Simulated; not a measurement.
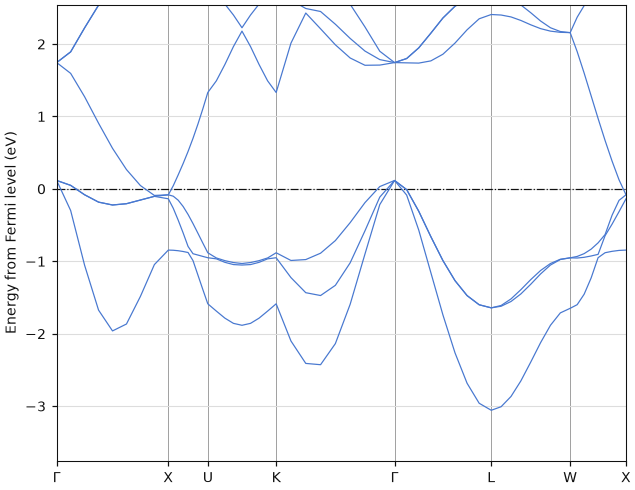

Band structure. Energies are counted from the Fermi level. The path runs straight from each named point to the next.

> Which of these calculations gave it?
A. LaP, space group Fm-3m, 2 atoms in the cell; LDA
B. ZrOs, space group Pm-3m, 2 atoms in the cell, volume scaled by 1.06; LDA
C. TiS2, space group P-3m1, 3 atoms in the cell, zz strain of +3 %; PBEsol
D. Sc, space group P6_3/mmc, 2 atoms in the cell, equal xx and yy strain of −1 %; LDA

A. A metal: bands cross the Fermi level along this path. Bands cross the Fermi level on Γ–X, X–U, K–Γ, Γ–L and W–X, and not on U–K and L–W. A face-centred cubic lattice: the path Γ–X–U–K–Γ–L–W–X runs through the special points of its Brillouin zone.

Method: DFT, LDA, all-electron PAW with datasets made for the crystal, scalar-relativistic, no spin polarisation, 10×10×10 k mesh, 260 eV cutoff, Fermi-Dirac smearing of 0.03 eV.

Timing: 4 timed runs behind this (inputs of 2 to 3 atoms) needed 6.5 to 31 s of wall time each, on one thread of Intel Xeon 6975P-C (Granite Rapids) or Intel Xeon Platinum 8488C (Sapphire Rapids). The hosts were shared, and the program was a development build.
